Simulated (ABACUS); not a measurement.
**FeO: 7 runs along one coordinate**

System: FeO (R-3m, 2 atoms in the cell).
Method: Kohn-Sham DFT of a periodic cell, PBE, PseudoDojo NC SR 0.4.1 PBE standard, spin-polarised (ABACUS 3.10.1).

The 7 runs differ only in the geometry, by an even scaling of the cell at fixed fractional positions. The structure derives from an entry of the Crystallography Open Database.

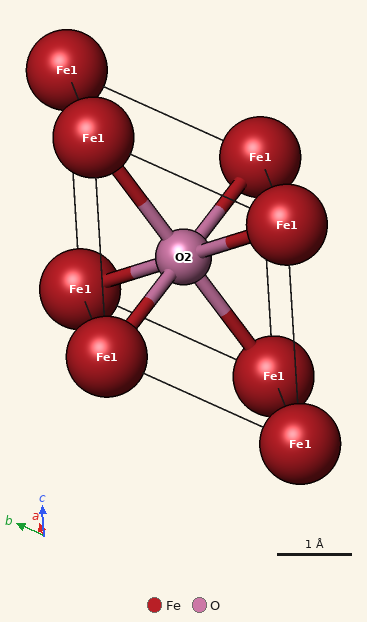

Figure 1. The structure of run 4 (ball-and-stick view of the reduced cell, seen at an oblique angle; atoms are numbered from 1 in the order of the input).

### The input of run 4
```
INPUT_PARAMETERS
suffix              FeO
calculation         scf
basis_type          pw
pseudo_dir          ./
symmetry            1
dft_functional      pbe
ecutwfc             90
pseudo_rcut         10
nspin               2
nbands              17
ks_solver           dav
smearing_method     fd
smearing_sigma      0.00367493
scf_thr             1e-08
scf_nmax            100
mixing_type         broyden
mixing_beta         0.4
cal_force           1
cal_stress          1
kpar                4
```

### File STRU of run 4
```
ATOMIC_SPECIES
Fe 55.8450 Fe.upf
O 15.9990 O.upf

LATTICE_CONSTANT
1.8897261246

LATTICE_VECTORS
1.5188209023 0.8768916568 2.5195772846
-1.5188209023 0.8768916568 2.5195772846
0.0000000000 -1.7537833136 2.5195772846

ATOMIC_POSITIONS
Direct

Fe
0.0
1
0.0000000000 0.0000000000 0.0000000000 1 1 1 mag 3

O
0.0
1
0.5000000000 0.5000000000 0.5000000000 1 1 1 mag 0
```

### File KPT of run 4
```
K_POINTS
0
Gamma
11 11 11 0 0 0
```

Command:
```bash
OMP_NUM_THREADS=1 mpirun -np 4 abacus > log
```

Lattice vectors (Å) and fractional positions of run 4:
```
   1.518821    0.876892    2.519577
  -1.518821    0.876892    2.519577
   0.000000   -1.753783    2.519577
Fe  0.000000  0.000000  0.000000
O   0.500000  0.500000  0.500000
```

Run 6 differs from it as follows:
```diff
-1.5188209023 0.8768916568 2.5195772846
--1.5188209023 0.8768916568 2.5195772846
-0.0000000000 -1.7537833136 2.5195772846
+1.5388076799 0.8884310282 2.5527334195
+-1.5388076799 0.8884310282 2.5527334195
+0.0000000000 -1.7768620564 2.5527334195
```

### Results, with one run withheld

```tsv
run	volume per atom (Å³)	free energy per atom, from the lowest run given (meV)	pressure (GPa)
1	9.463	15.51	10.67
2	9.664	4.97	5.98
3	9.866	0.00	1.79
4	10.067	0.01	−1.94
5	10.268	4.48	−5.30
6	10.470	?	?
7	10.671	24.98	−10.98
```

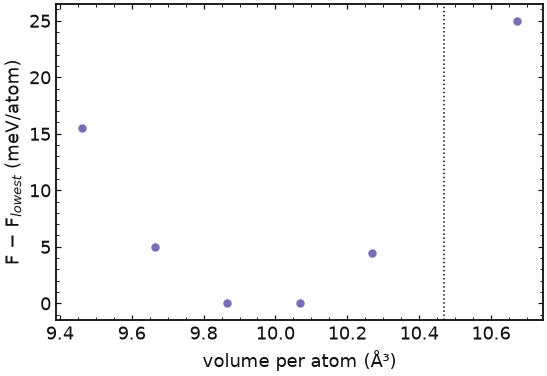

Figure 2. Free energy per atom of the runs given; the dotted line marks run 6.

What should run 6 give?

A cubic polynomial in V^(−2/3) (the Birch–Murnaghan form), fitted to the 6 runs given, misses them by at most 0.01 meV per atom. With x = V^(−2/3) − 0.21563 Å⁻², it reads F = −0.55464 − 180 x + 2.7818e+05 x² + 3.4861e+05 x³ (meV per atom). At run 6 it gives 12.97 meV per atom, and the run itself gives 12.94. The slope of the fit gives a pressure −dF/dV of −8.21 GPa there, and the run prints −8.30 GPa. The two needn't agree exactly: the fit is approximate, and the printed stress is taken on a finite basis. The fit has its minimum at 9.965 Å³ per atom, where V d²F/dV² gives 186 GPa. Cell shape and fractional positions are held, so this is the stiffness under even scaling; the relaxed bulk modulus wasn't computed.

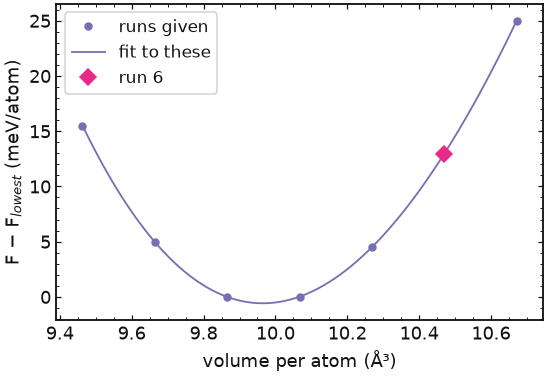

Figure 3. The fit and the withheld run.

### Some lines of the output (run 6)
```
[...]
 E_Fermi        1.0147540725         13.8064374550
 E_Fermi        1.0065074267         13.6942360829
 E_Fermi        1.0259683845         13.9590159968
 E_Fermi        1.0203281224         13.8822762947
 E_Fermi        1.0197214272         13.8740217831
 E_Fermi        1.0205897834         13.8858363748
 E_Fermi        1.0211199839         13.8930501233
 E_Fermi        1.0210423543         13.8919939172
 E_KS(sigma->0) -283.7267548784      -3860.3005413962
 E_Fermi        1.0210026506         13.8914537211
 final etot is -3860.3066529 eV
 EFERMI = 13.891453721 eV
 TOTAL-PRESSURE: -82.968476 KBAR
 !FINAL_ETOT_IS -3860.3066528773133541 eV
```

Timing: 7 timed runs behind this (PBE equation of state; inputs of 2 atoms) took 49 to 65 s of wall time each (median 55 s), on 4 MPI ranks of Intel Xeon 6975P-C (Granite Rapids). The hosts were shared with other jobs.
